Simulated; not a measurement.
# Al3Ru4F (slab): what the fields show

```
CELL_PARAMETERS angstrom
2.97641 0.00000 0.00000
0.00000 2.97641 0.00000
0.00000 0.00000 27.92922
ATOMIC_POSITIONS crystal
Ru 0.50000 0.50000 0.30434
Al 0.00000 0.00000 0.35763
Ru 0.50000 0.50000 0.41091
Al 0.00000 0.00000 0.46391
Ru 0.50000 0.50000 0.51715
Al 0.00000 0.00000 0.57035
Ru 0.50000 0.50000 0.62339
F 0.50000 0.50000 0.68926
```

Relaxed with some atoms or directions held in place (force components of up to 0.7 eV/Å remain); computed without spin polarisation.

These are results of DFT PBEsol, scalar-relativistic, plane waves, PAW, not measurements.

The density is the valence pseudo-density of a PAW calculation; it isn't the true density close to the nuclei.

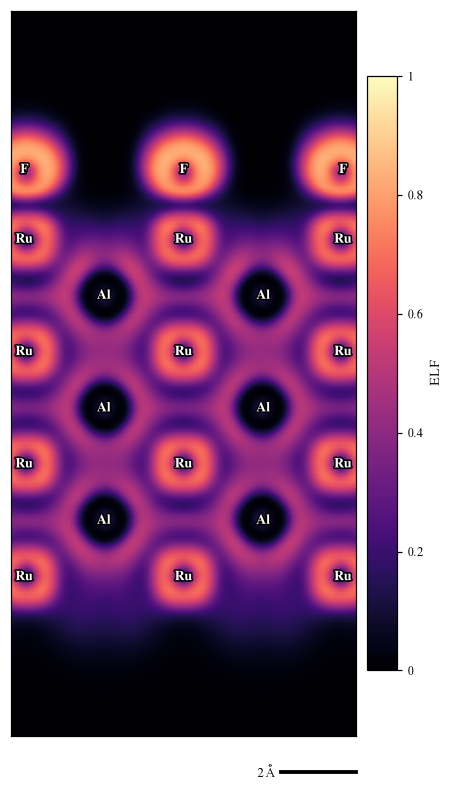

Figure 1. ELF on the (110) plane of the calculation cell, a cut from vacuum to vacuum.

Q: Interpret the plot.

A: Atoms in the plane: Ru, Al and F. Ru–F (1.84 Å): the ELF peaks at about 0.75 in the valence shell of F, 0.5 Å from its nucleus, and drops to about 0.20 between the two atoms (no localised pair shows between them). Al–Ru (2.57 Å): the ELF is about 0.40 at the midpoint. The features right at Ru lie inside the PAW spheres, where the map follows smoothed inner orbitals and isn't to be read closely.

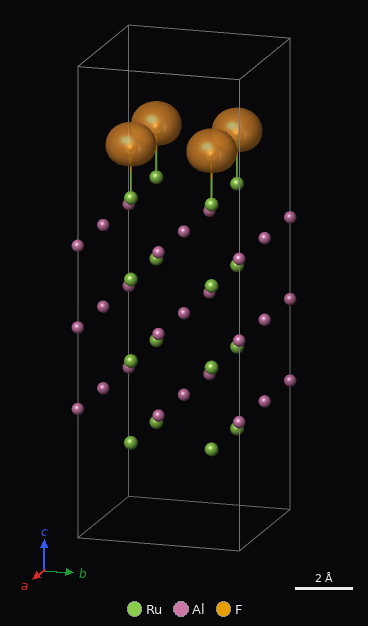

Figure 2. Isosurface of the ELF at 0.65 (orange), seen slightly off an axis. Core shells and regions of very low density are left out. Sticks mark near contacts.

Q: Identify the bonds, lone pairs and shells in this picture.

A: At this value the surface marks out one region wrapped around F (its valence shell), counted in one cell of 8 atoms. Counts are for one cell; the picture repeats the cell along the surface.

Q: Does the calculation make it a metal, or give it a gap?

A: It is gapless in this calculation (a metal or semimetal).

The PBEsol relaxation behind this (8 atoms in its input) took 75 s on 2 threads of Intel Xeon Platinum 8488C (Sapphire Rapids), with a peak memory of 0.61 GiB. Launch command: `dft run input.yaml --threads 2 --pin off --max-ram 5120MiB --backend cpu --events-out ev --progress --plain --runs-dir out`. The host was shared with other jobs. The program was a development build.
